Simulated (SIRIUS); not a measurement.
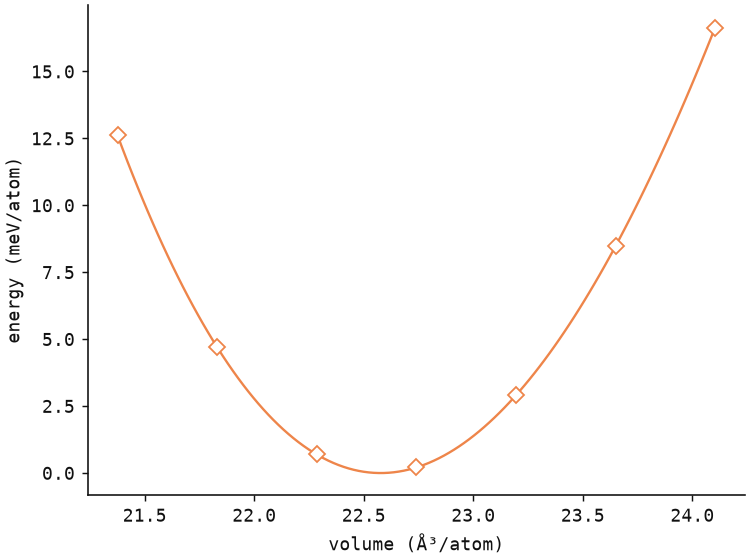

The picture above shows the energy against volume.

Method: plane-wave DFT, no spin polarisation; energies at scaled volumes of the given cell, shape and fractions fixed, counted from the fit's minimum, third-order Birch-Murnaghan fit (SIRIUS 7.12.0). Level: PBEsol.

Question: For which of these solids was it computed?
A. LiCl, Fm-3m (No. 225)
B. ZrB₂, P6/mmm (No. 191)
C. Sn, I4/mmm (No. 139)
D. MgS, F-43m (No. 216)

Answer: D, MgS: energy from 0.21 meV/atom to 16.64 meV/atom, V0 22.58 Å³/atom, B0 57.7 GPa. The others give: Sn, energy from 0.07 meV/atom to 37.07 meV/atom, V0 26.37 Å³/atom, B0 55 GPa; LiCl, energy from 0.01 meV/atom to 15.61 meV/atom, V0 16.23 Å³/atom, B0 35.1 GPa; ZrB₂, energy from 0.20 meV/atom to 40.60 meV/atom, V0 10.09 Å³/atom, B0 250 GPa.

For Sn, limits of the calculation: the atomic fractions, and in a volume scan the shape, are frozen while scaling, which makes layered, chain and framework solids too stiff.

For ZrB₂, limits of the calculation: the atomic fractions, and in a volume scan the shape, are frozen while scaling, which makes layered, chain and framework solids too stiff.

Timing: 4 timed runs behind this (PBEsol equation of state) took 84 s to 7.1 min of wall time each, on one thread of various AMD EPYC and Intel Xeon processors. The hosts were shared with other jobs, which can slow a run.
